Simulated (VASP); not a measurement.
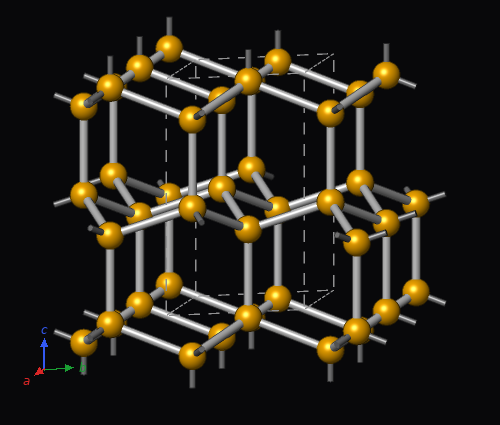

A cut-out of a periodic net derived from a crystal structure. Nodes are coloured by topological kind. Edges to nodes outside the piece are drawn as stubs.

Question: Classify the net: periodicity, connectivity, name.

Answer: A uninodal 4-connected, three-periodic net. It is the lon net, known from lonsdaleite, wurtzite and tridymite.

Question: Give point symbol and coordination sequence.

Answer: 6^6, sequence 4, 12, 25, 44, 67, 96.

Origin of the net. InP (space group P6_3mc, No. 186). Coordinates: a cell listed in the Materials Project, as set up for an electronic-structure calculation. Bonds are taken as In–P below 2.9 Å; no other contact counts. The graph is simplified in the usual way: terminal and isolated atoms are pruned, two-connected atoms become edges. In and P are 4-connected nodes.

Timing: the PBE single point behind this (4 atoms in its input) took 50 s (wall time) on one MPI rank of AMD EPYC 9R45 (Zen 5). Command: `mpirun -np 1 vasp_std > vasp.out`. The host was shared with other jobs, which can slow a run.
